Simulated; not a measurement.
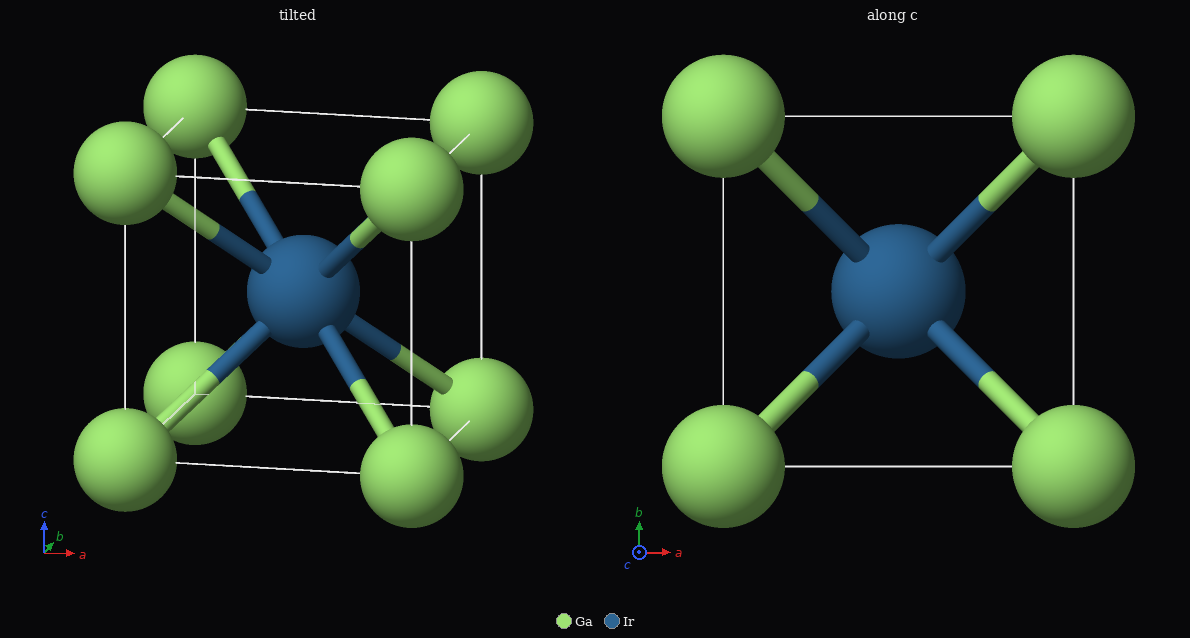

View slightly off an axis and along the c axis, drawn as a ball-and-stick model. The edges of the conventional unit cell are marked. Cell: a = 3.06 Å, b = 3.06 Å, c = 3.06 Å, α = 90.00°, β = 90.00°, γ = 90.00°.

The initial geometry was a structure as deposited in the Crystallography Open Database. Earlier steps of the study may have refined or changed the cell and positions. A calculation with the program used it as input.

### Give a description of the structure.

Chemical formula GaIr. The atoms follow space group Pm-3m (No. 221); the Bravais lattice is primitive cubic. The prototype is caesium chloride (CsCl, B2) type. With Z = 1, the cell contains 1 Ga, 1 Ir. Ga is linked to eight Ir in a cubic arrangement at about 2.6 Å. Around each Ir lie eight Ga in a cubic arrangement at about 2.6 Å. Some metal-metal contacts may not be counted. The bonds build a three-dimensional framework.

Computational set-up: DFT PBE, scalar-relativistic, plane waves, PAW, a 420 eV plane-wave basis, a 14×14×14 grid in reciprocal space, Gaussian smearing of 0.1 eV, no spin polarisation.

### Predict the gap.

No gap: in this calculation bands cross the Fermi level.

### What net charge does each kind of atom have (Bader)?

Ga +0.80 e; Ir -0.80 e.

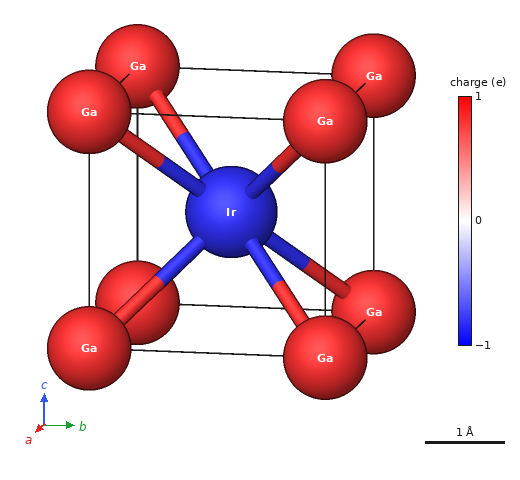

The atoms coloured by those charges. The run's cell of 2 atoms is drawn.

### Does the calculation find this structure at rest?

Yes. All forces vanish to within 0.01 eV/Å. The pressure is 0.0 GPa, close to zero.

Timing: the PBE single point behind this (2 atoms in its input) took 32 s of wall time on one thread (processor not recorded). The program was a development build.
